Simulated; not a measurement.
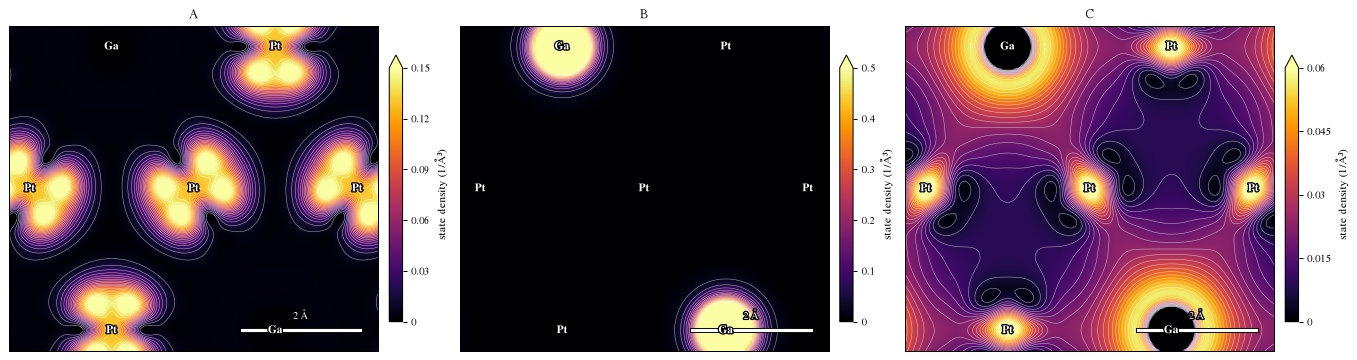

GaPt$_{3}$: densities of the states in three energy windows, on the (111) plane of the conventional cell.

Space group Pm-3m; the calculation finds a residual pressure of about 6 GPa at this fixed cell. Spin-orbit coupling, left out here, splits and shifts the levels of such heavy elements, by tenths of an eV up to several eV. The cell comes from a database of computed structures, not from a measurement.

Method: DFT PBE, scalar-relativistic, plane waves, PAW.

In a PAW calculation such maps are meaningful between the atoms, not at the nuclei.

The windows, about the Fermi level, are −14.78 to −14.63 eV, −10.9 to −7.3 eV and 0.0 to +1.2 eV. Which panel shows which?

Panel A: 0.0 to +1.2 eV, the empty states just over the Fermi level, mainly Pt 5d (90 %).
Panel B: −14.78 to −14.63 eV, a separate group of bands (semicore or deep states), mainly Ga 3d (over 95 %).
Panel C: −10.9 to −7.3 eV, the lower third of the occupied valence band, mainly Ga 4s (35 %), Pt 6s (30 %) and Pt 5d (20 %).
The characters are Löwdin shares on a minimal set of atomic orbitals.

Cost: of two timed runs behind this (inputs of 4 atoms), the shorter took 9.9 s of wall time and the longer 35 s, on one thread of Arm Neoverse V1. Launch command: `dft run input.yaml --threads 1 --pin off --max-ram 2560MiB --backend cpu --events-out ev --progress --plain --runs-dir out`. The hosts were shared, so the times are rough. The program was a development build.
